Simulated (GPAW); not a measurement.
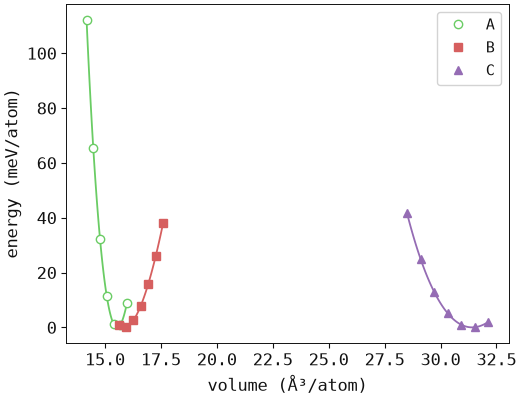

The figure shows the energy against volume, with one curve for each element, for Al, Pb and Pt (all in space group Fm-3m (No. 225)). The labels are replaced by letters.

Computed with GPAW 26.7.0: PAW DFT in plane waves, on a grid or in atomic orbitals, no spin polarisation; energies at scaled volumes of the given cell, shape and fractions fixed, counted from the fit's minimum, third-order Birch-Murnaghan fit. Level: BLYP with D4.

occupations Fermi–Dirac; smearing width 0.05 eV; potentials PAW data sets made by gpaw setup for the functional; wave cutoff 600 eV.

Which letter stands for which compound?

Answer. A: Pt; B: Al; C: Pb.

Note: spin-orbit coupling left out, heavy elements (Pt, Pb).

Timing: 3 timed runs behind this (BLYP+D4 equation of state) needed 44 to 47 s of wall time each, on one thread of Arm Neoverse V1 or Arm Neoverse V2. The hosts were shared with other jobs.
